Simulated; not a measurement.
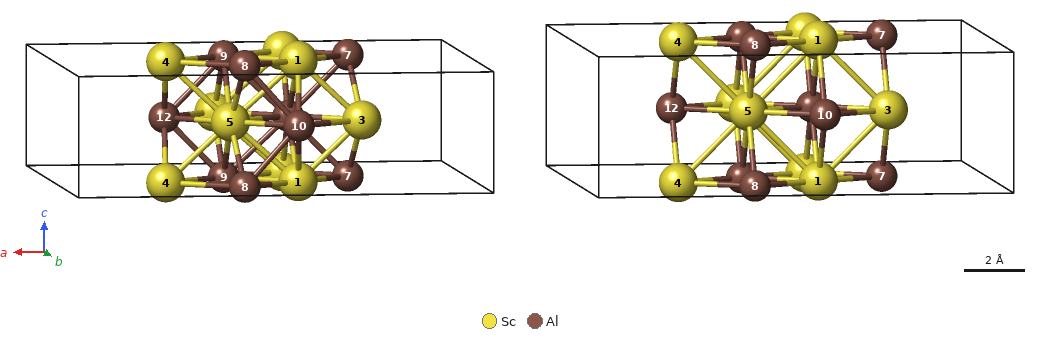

Two geometries of a wire of composition ScAl, drawn at one scale. One is the start of a relaxation, the other its converged end. A ball-and-stick model of the cell of the calculation, with the vacuum cut short, seen from a free direction.

Level of theory: DFT PBE, scalar-relativistic, plane waves, PAW. (plane-wave cutoff 420 eV; k-point mesh 1 × 1 × 11; occupations gaussian; smearing width 0.05 eV; no spin polarisation; cell relaxed at fixed a, b, alpha, beta, gamma; force threshold 0.02 eV/Å; at most 45 steps)

Which geometry has the lower energy?

The left one is the relaxed one. Case: wire along [1 1 0], 12 atoms a period. The largest moves relative to the centre of the atoms, 0.54 Å, are those of Al atoms. By element the largest moves are Al 0.54 Å, Sc 0.46 Å. Along the periodic axis the drawn cell goes c 4.779 → 4.112 Å (−14.0 %). Among the contacts that change: Sc–Sc 3.379 → 4.067 Å, Al–Al 3.379 → 2.763 Å, Al–Al 3.379 → 2.890 Å, Sc–Sc 3.379 → 3.007 Å. Among the angles between lasting bonds that change: Sc–Al–Sc 70.5° → 91.7°, Al–Sc–Al 109.5° → 92.7°, Sc–Al–Sc 109.5° → 93.5°. Over 8 accepted moves (10 points after the start) the energy falls by 1.182 eV per cell of the calculation. The largest force component goes from 0.58 to 0.0051 eV/Å. The line search rejected the trial step at point 6 of the run, counted from 0. At 1 point the geometry stayed and the basis and grid were re-selected for the new cell (energy shift of 4.1 meV per cell of the calculation at most each time). Cost: 3.5 min on 4 threads of Intel(R) Xeon(R) Platinum 8259CL CPU @ 2.50GHz (Skylake/Cascade Lake) (shared host), peak memory 1.8 GiB.
